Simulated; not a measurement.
Here is a crystal structure:

```
CELL_PARAMETERS angstrom
-6.50215 0.00000 0.00000
0.00000 0.00000 6.63485
0.00000 6.50215 0.00000
ATOMIC_POSITIONS crystal
Sb 0.25000 0.25000 0.25000
In 0.00000 0.00000 0.00000
Sb 0.75000 0.25000 0.75000
Sb 0.75000 0.75000 0.25000
Sb 0.25000 0.75000 0.75000
In 0.50000 0.00000 0.50000
In 0.50000 0.50000 0.00000
In 0.00000 0.50000 0.50000
```

**Describe what this structure looks like.**

This is InSb. Strictly the space group is I-4m2 (No. 119, within 0.01 Å). It is a distorted form of a face-centred cubic structure, space group F-43m (No. 216) within 0.25 Å: zinc blende (sphalerite type). It has 8 atoms to the cell (4 In, 4 Sb). Sb is linked to four In in a tetrahedral arrangement at 2.83 Å. Each In atom has four Sb in a tetrahedral arrangement at 2.83 Å around it. The bonds build a three-dimensional framework.

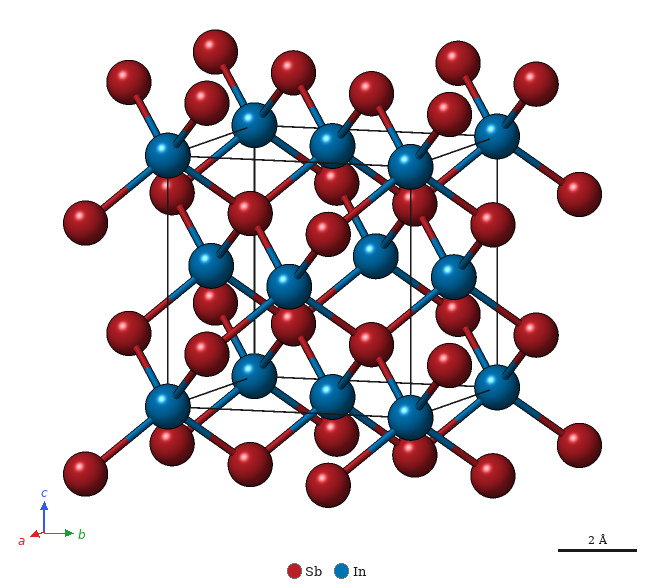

Drawn in the ball-and-stick manner and seen slightly off an axis. Lines trace the edges of the drawn cell (a repeat of the simulation cell). Atoms just outside the outline that bond to atoms inside are added. Colours: indium blue, antimony red.

The structure comes from a structure as deposited in the Crystallography Open Database. The cell was then strained or its atoms displaced on purpose. It went into a calculation with the program.

The PBE single point behind this (2 atoms in its input) took 42 s on one thread of Arm Neoverse V1, with a peak memory of 0.69 GiB. The command was `dft run input.yaml --threads 1 --pin off --max-ram 2560MiB --backend cpu --events-out ev --progress --plain --runs-dir out`. The host was shared with other jobs. The program was a development build.
